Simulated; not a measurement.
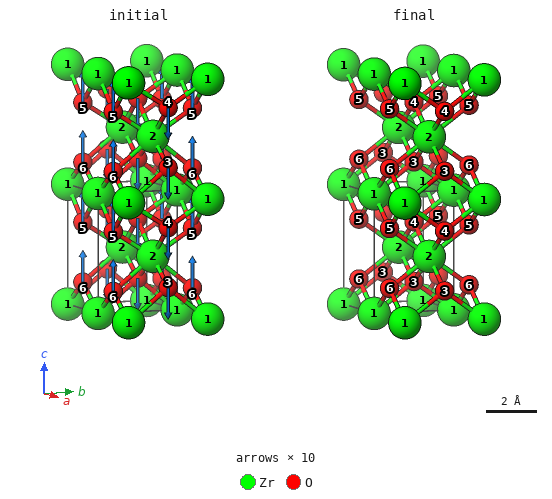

The structure of crystalline ZrO₂ (set up in P4_2/nmc) before (left) and after (right) a relaxation, at one scale. The blue arrows give the displacements (the part carried along by the change of the cell is left out), magnified 10 times.

A ball-and-stick model of the cell of the calculation, repeated 2 × 1 × 2 with one cell outlined, seen slightly off an axis.

Case: relaxed at 50 GPa.

Method: DFT r2SCAN, scalar-relativistic, plane waves, PAW. Settings: plane-wave cutoff 500 eV; k-point mesh 8 × 8 × 6; occupations gaussian; smearing width 0.02 eV; target pressure 50 GPa; no spin polarisation; cell and atoms relaxed; force threshold 0.008 eV/Å; at most 50 steps.

> Describe what moved and what it gained.

The largest moves relative to the cell, 0.13 Å, are those of O3, O4, O5 and O6. O5 goes along +c. Zr stays in place. The drawn cell changes as follows: a = b 3.413 → 3.430 Å (+0.5 %), c 4.859 → 4.850 Å (−0.2 %); the volume changes by +0.8 %. Among the contacts that change: Zr1–O4 2.018 → 2.097 Å, Zr1–O3 2.178 → 2.104 Å, Zr1–Zr1 3.413 → 3.430 Å, Zr1–Zr2 3.425 → 3.430 Å. Among the angles between lasting bonds that change: Zr1–O3–Zr1 103.2° → 109.2°, Zr2–O3–Zr2 115.5° → 109.7°. The space group, which depends on the tolerance, stays P4_2/nmc (No. 137). After 5 accepted moves (6 points after the start) the energy has fallen by 31.5 meV per atom. With the target pressure of 50 GPa, the enthalpy E + pV changes by −8.9 meV per atom. The largest force component goes from 0.28 to 0.0015 eV/Å. Pressure: 56.43 GPa at the start and 50.00 GPa at the end. At 1 point the geometry stayed and the basis and grid were re-selected for the new cell (energy shift of 0.1 meV per atom at most each time).

Run time: the run behind this (6 atoms in its input) needed 1.8 min (wall time) on one thread of Arm Neoverse V1, with a peak memory of 0.51 GiB. Command: `dft run input.yaml --threads 1 --pin off --max-ram 2560MiB --backend cpu --events-out ev --progress --plain --runs-dir out`. The host was shared, and the program was a development build.
